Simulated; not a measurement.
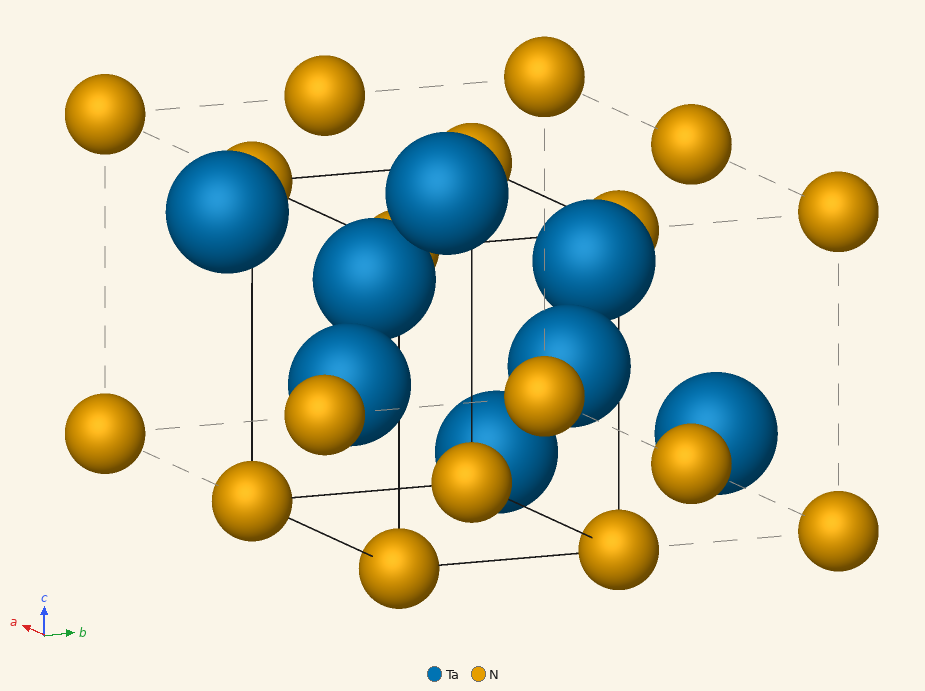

Shown here is a spheres-only view of the crystal, taken from a general direction. A 2×2×1 array of cells is drawn; the simulation cell has the solid edges.

The calculation's input:
```yaml
crystal:
  lattice:
    - [3.1011400584, 0.0, 0.0]
    - [-1.5505700292, 2.7259510624, 0.0]
    - [0.0, 0.0, 4.8818900414]
  atoms:
    - { symbol: Ta, position: [0.6666666667, 0.3333333333, 0.7449050326] }
    - { symbol: Ta, position: [0.3333333333, 0.6666666667, 0.2550949674] }
    - { symbol: "N", position: [0.0, 0.0, 0.0] }
basis:
  ecutwfc: 420
kpoints:
  mp_grid: { grid: [18, 18, 10] }
hamiltonian:
  xc: pbe
scf:
  occupations: { method: gaussian, width: 0.15 }
output:
  forces: true
  stress: true
  eigenvalues: true
```
Run as:
```sh
dft run input.yaml --threads 1 --pin off --max-ram 2560MiB --backend cpu --events-out ev --progress --plain --runs-dir out
```

Computational set-up: DFT PBE, scalar-relativistic, plane waves, PAW, plane waves up to 420 eV, 18×18×10 k-mesh, Gaussian smearing of 0.15 eV, no spin polarisation.

**Is it conducting or gapped at this level?**

No gap: in this calculation bands cross the Fermi level.

**Would the cell expand or shrink if it could?**

The computed pressure is -4.0 GPa (stretched: it would shrink). The stress isn't hydrostatic: its largest component is 6.5 GPa in size.

The structure comes from a structure listed in the Materials Project. The cell was then strained or its atoms displaced on purpose. It was run through an electronic-structure code as a DFT input.

Time and hardware: the PBE single point behind this (3 atoms in its input) took 39 s (wall time) on one thread of Intel Xeon Platinum 8259CL (Skylake/Cascade Lake), with a peak memory of 0.81 GiB. The host was shared, and the program was a development build.
